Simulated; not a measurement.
Given this structure:

```
Ti Al C
1.0
     5.64328   -5.64328    0.00000
     5.64328    5.64328    0.00000
     0.00000    0.00000    8.15655
Ti Al C
16 16 2
Cartesian
  4.1816 -1.4595 8.1559
  1.4602 -1.4598 4.0768
  1.3903 1.3896 0.0006
  4.2536 -1.3903 4.0797
  4.1828 1.4603 0.0026
  4.2528 1.3901 4.0771
  4.2536 4.2530 0.0014
  7.1035 -1.4598 8.1551
  7.0321 -1.3891 4.0821
  7.0336 1.3896 4.0789
  7.1030 -4.1820 4.0782
  9.8261 1.4603 4.0809
  9.8961 1.3901 8.1554
  9.8249 -1.4595 4.0776
  7.0321 4.2542 0.0038
  7.1030 1.4613 8.1565
  2.8208 0.0008 6.1178
  2.8220 2.8217 6.1173
  2.8220 -2.8216 2.0390
  2.8219 0.0005 2.0404
  5.6425 2.8224 6.1175
  5.6428 -2.8220 6.1189
  8.4641 0.0008 2.0395
  8.4628 2.8235 6.1188
  8.4651 0.0005 6.1187
  5.6429 0.0002 2.0638
  5.6425 -2.8209 2.0392
  5.6428 2.8213 2.0407
  5.6417 0.0018 6.0941
  8.4628 -2.8198 2.0405
  5.6417 -5.6415 2.0159
  11.2862 0.0002 6.1420
  11.2866 0.0000 4.0783
  5.6433 0.0000 0.0000
```

Question: What does this file describe?

Answer: The structure is one of Ti₈Al₈C. Within 0.01 Å the space group is I4/mmm (No. 139), body-centred tetragonal. One cell contains 16 Ti, 16 Al, 2 C, 34 atoms in all.

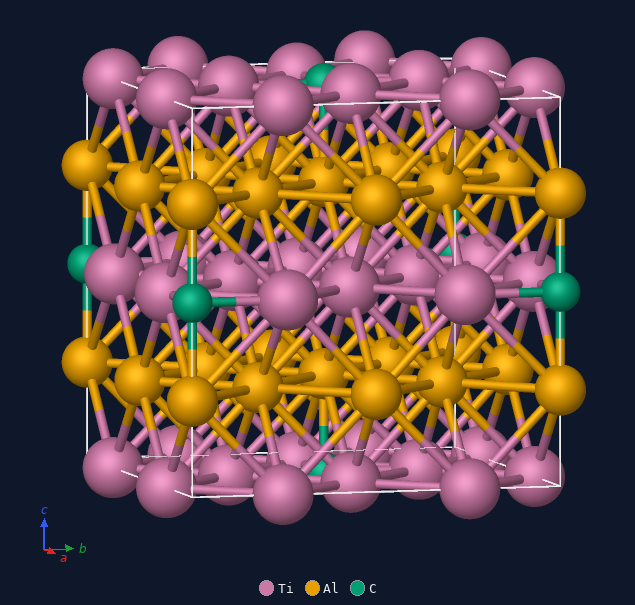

Shown here is a ball-and-stick view of the crystal, taken slightly off an axis. The drawn cell (a repeat of the simulation cell) is drawn as a box.

The initial geometry was a structure listed in the Materials Project, repeated into a supercell with a point defect put in. Later steps of the study changed the cell or its atoms. The atoms were relaxed in a fixed cell with DFT PBE, scalar-relativistic, plane waves, PAW.

A run of the PBE relaxation behind this (17 atoms in its input) needed 40 s on 4 threads of Intel Xeon 6975P-C (Granite Rapids), with a peak memory of 1.2 GiB. Launch command: `dft run input.yaml --threads 4 --pin off --max-ram 10240MiB --backend cpu --events-out ev --progress --plain --runs-dir out`. The host was shared, and the program was a development build.
